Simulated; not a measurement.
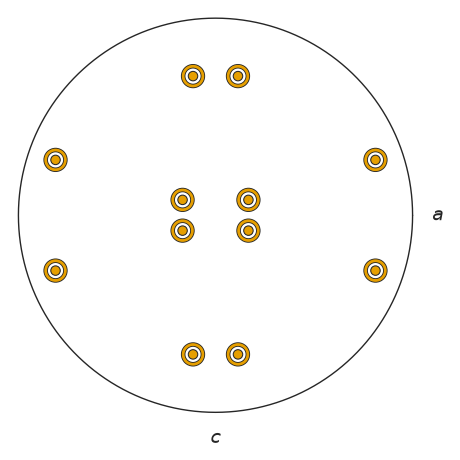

Stereographic projection: filled dots lie in the upper hemisphere, open rings in the lower. The b axis points at the viewer. The poles are all faces of one general form. Computed from the symmetry operations of a computed or model structure of composition ZnSe2.

### Identify the point group and its elements.

m-3 (Th), order 24, cubic system: four threefold axes, three twofold axes, three mirror planes, an inversion centre.

### Can such a crystal be piezoelectric, pyroelectric or chiral?

It is centrosymmetric, so neither piezoelectric nor pyroelectric; it is not chiral.

The PBE+D3(BJ) cell relaxation behind this took 1.7 min of wall time on one thread of Arm Neoverse V1. Shared host; development build.
